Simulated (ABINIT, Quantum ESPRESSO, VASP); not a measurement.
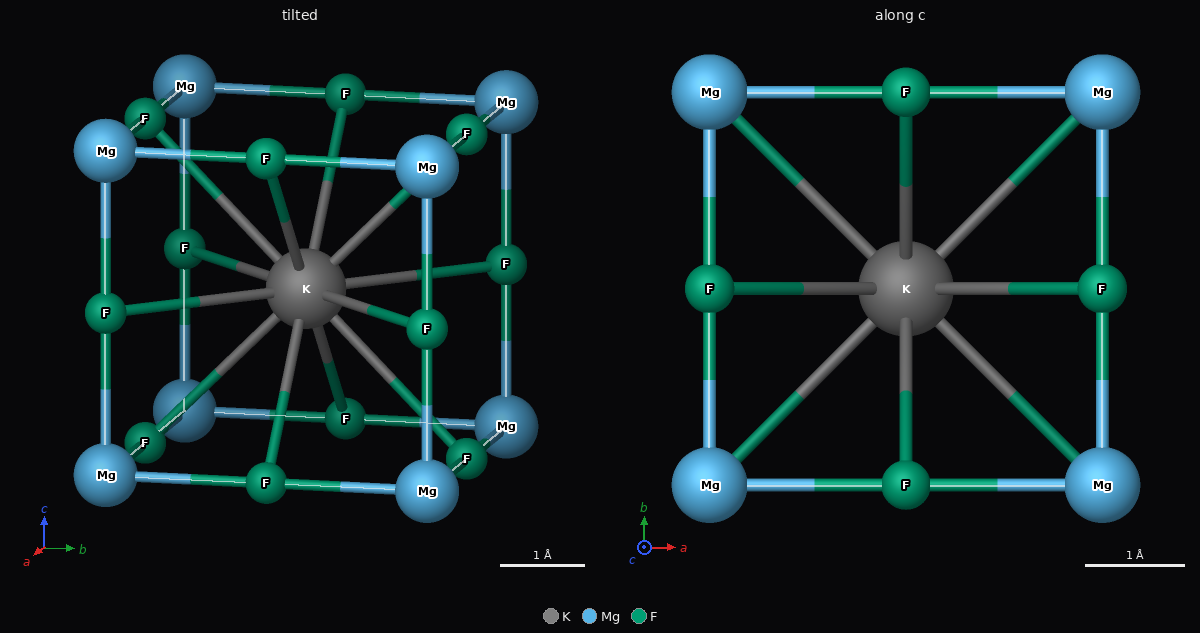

KMgF3, cubic perovskite, space group Pm-3m (No. 221), a = 3.986 Å, b = 3.986 Å, c = 3.986 Å, α = 90.00°, β = 90.00°, γ = 90.00°. Ball-and-stick drawing of the structure, looking slightly off an axis and along the c axis. The conventional unit cell is outlined; an atom on or near a face, edge or corner is repeated at each equivalent position. The cell is a structure as deposited in the Crystallography Open Database.

One fixed geometry in three programs or potential sets. Alike in all runs: functional PBE; k mesh 7 × 7 × 7 on the run's cell of 5 atoms; occupations fermi-dirac, width 0.05 eV; no spin polarisation; no spin-orbit coupling.

| program | gap (eV) | pressure (GPa) |
| --- | --- | --- |
| ABINIT (JTH PAW PBE v2.0) | ? | ? |
| VASP (PBE potentials, release 64 K_sv, Mg, F) | 7.34 | 3.4 |
| Quantum ESPRESSO (SSSP 1.3 efficiency) | 7.34 | 3.6 |

### Estimate the row of ABINIT (JTH PAW PBE v2.0).

A gap of 7.35 eV and a pressure of 3.8 GPa. The other rows span 7.34 to 7.34 eV and 3.4 to 3.6 GPa.

### Is this cell larger or smaller than the equilibrium cell of this functional?

Smaller: all pressures given are positive (3.4 to 3.8 GPa), so its volume would grow.

Gaps are the least found on the k-mesh; a mesh with odd divisions misses some points on the zone boundary, so where the band edges lie there the true gap is smaller. Plane-wave pressures hold the error of each finite cutoff.

Wall-clock times with 5 atoms in the input: PBE single point in Quantum ESPRESSO, 36 s on one thread of Arm Neoverse V1. The hosts were shared with other jobs. The version of Quantum ESPRESSO was 7.5.
